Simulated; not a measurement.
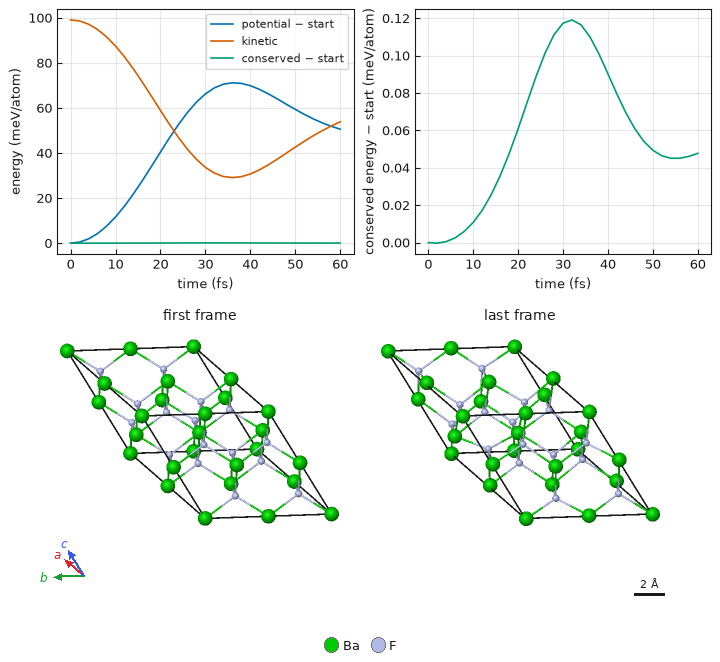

A Born-Oppenheimer molecular dynamics run of a 24-atom cell of BaF2 (built on the measured structure type), 60 fs long. Style: ball-and-stick. Shown: the reduced simulation cell, from a free direction. Bonds to atoms that aren't drawn are left out. Lengths and directions refer to the drawn axes.

All numbers below come from an electronic-structure code, DFT, PBE, plane waves, PAW. Run with plane-wave cutoff 420 eV; k-point mesh 2 × 2 × 2; Fermi-Dirac smearing 0.069 eV; Nosé-Hoover thermostat (NVT); set temperature 800 K; time step 2 fs.

### Is this trajectory numerically sound?

The conserved quantity stays between −0.00029 and 0.12 meV per atom of its start. A straight-line fit has a slope that amounts to +0.057 meV per atom over 60 fs (0.1 % of the mean kinetic energy), its mean offset in the second half is 0.1 %, and the ripple about the line is 0.1 % of the kinetic energy's fluctuation. With a drift under 2 % and a ripple under 7 %, the integration is accurate. The mean temperature in the second half is 313 K (standard deviation 68 K). That is still far from the set 800 K: the thermostat hasn't settled it within this run. The potential energy still changes at the end, so equilibrium isn't shown. The potential energy in the second half lies on average 62.9 meV per atom above the first frame.

The PBE dynamics run behind this (24 atoms in its input) took 2.7 min of wall time on 4 threads of Arm Neoverse V1, with a peak memory of 1.8 GiB. Launch command: `dft run input.yaml --threads 4 --pin off --max-ram 3686MiB --backend cpu --events-out ev --progress --plain --runs-dir out`. The host was shared, so the time is rough. The program was a development build.
